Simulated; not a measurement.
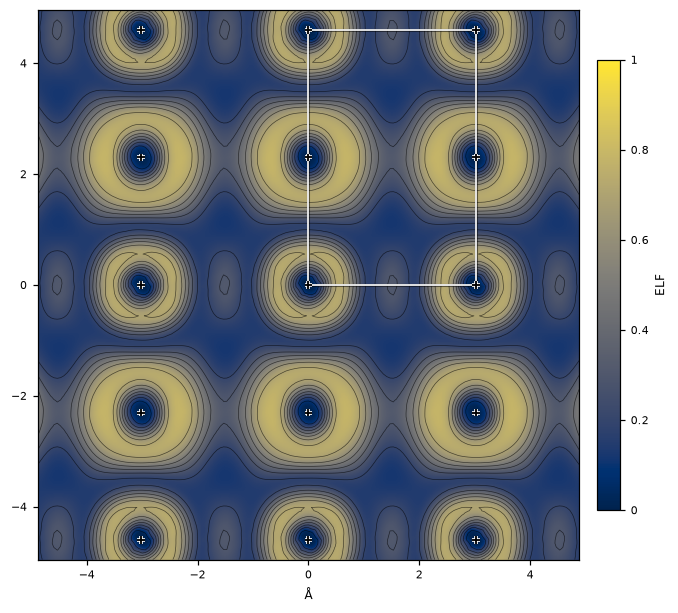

The ELF on a plane through atoms (crosses mark nuclei in the plane).

All numbers below come from DFT r2SCAN, scalar-relativistic, plane waves, PAW.

Candidates:
A. TiAl, a = 2.87 Å, b = 2.87 Å, c = 4.63 Å, α = 90.00°, β = 90.00°, γ = 120.00°. Space group P-6m2; a cell that goes back to a database of computed crystals (as listed there, or changed since), not necessarily the ambient phase; computed without spin polarisation.
B. WC, a = 3.02 Å, b = 3.02 Å, c = 4.60 Å, α = 90.00°, β = 90.00°, γ = 90.00°. Space group I4/mmm; a structure from a database of computed crystals, not necessarily the ambient phase; changed on purpose from its base cell (strain -0.025 along x and y, +0.050 along z, atoms carried along).

Q: Which candidate gave the map?

A: Candidate B: WC on the (100) plane of the conventional cell, which holds W and C. W–C (2.30 Å): the ELF peaks at about 0.75 in the valence shell of C, 0.7 Å from its nucleus, and is about 0.20 at the midpoint.

Of two timed runs behind this (r2SCAN single point; inputs of 2 atoms), the shorter needed 6.7 s of wall time and the longer 21 s, on one thread of AMD EPYC 7R43 (Zen 3). The hosts were shared with other jobs. The program was a development build.
